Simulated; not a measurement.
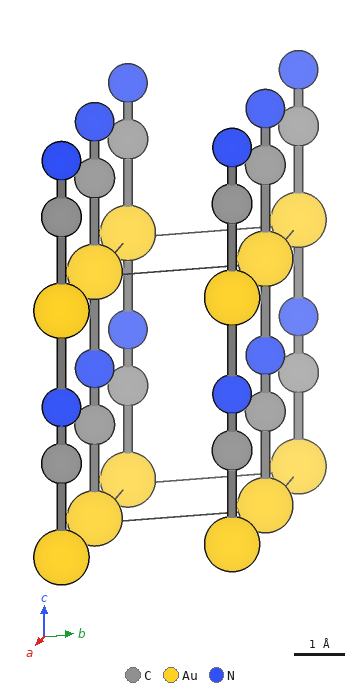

Reference structure: a symmetric starting cell of AuCN. Style: ball-and-stick. Shown: the cell of the calculation, repeated 2 × 1 × 2 with one cell outlined, slightly off an axis.

The calculation used an electronic-structure code, DFT PBE, scalar-relativistic, plane waves, PAW. Settings: plane-wave cutoff 420 eV; k-point mesh 9 × 9 × 6; occupations gaussian; smearing width 0.02 eV; no spin polarisation.

Change: The cell is strained by +5.5 % along c and −0.5 % across it (volume +4.6 %) and atoms are displaced by 0.13 Å relative to the cell: Au2 0.13 Å along −c, C1 0.13 Å along +c. No relaxation follows. The starting cell wasn't computed here and needn't be at equilibrium, so the pressure needn't be due to the change alone.

Input file:
```yaml
crystal:
  lattice:
    - [3.6446999878, 0.0, 0.0]
    - [-1.8223499939, 3.1564027785, 0.0]
    - [0.0, 0.0, 5.3966924386]
  atoms:
    - { symbol: C, position: [0.0, 0.0, 0.4233653242] }
    - { symbol: Au, position: [0.0, 0.0, -0.0046711944] }
    - { symbol: "N", position: [0.0, 0.0, 0.6273068701] }
basis:
  ecutwfc: 420
kpoints:
  mp_grid: { grid: [9, 9, 6] }
hamiltonian:
  xc: pbe
scf:
  occupations: { method: gaussian, width: 0.02 }
output:
  forces: true
  stress: true
  eigenvalues: true
  populations: true
```

Launched with:
```bash
dft run input.yaml --threads 1 --pin off --max-ram 1331MiB --backend cpu --events-out ev --progress --plain --runs-dir out
```

> What is the effect?

Among the bonded contacts that change: Au–C 1.944 → 2.310 Å, C–N 1.167 → 1.101 Å, Au–N 2.002 → 1.986 Å. The space group stays P6mm (No. 183). The pressure is 1.6 GPa (not all of it need come from the change, since the unchanged cell can be under pressure at this level too). The principal stresses (compression positive) are 5.4 GPa along c and −0.2 GPa across it. The largest force is 11 eV/Å, on C1, along −c. The forces point partly back along the displacements (cosine −0.68).

Drawn alike, the variant:

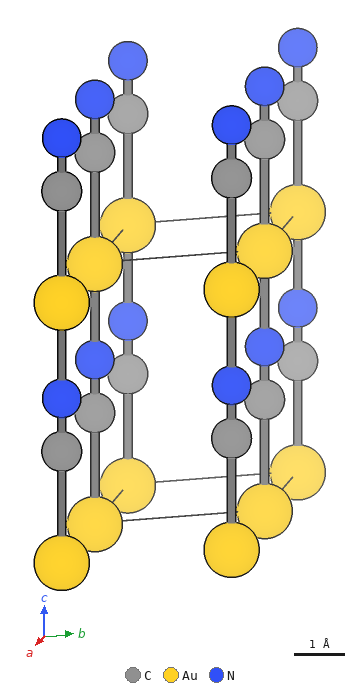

Time and hardware: the PBE single point behind this (3 atoms in its input) took 11 s of wall time on one thread (processor not recorded). The program was a development build.
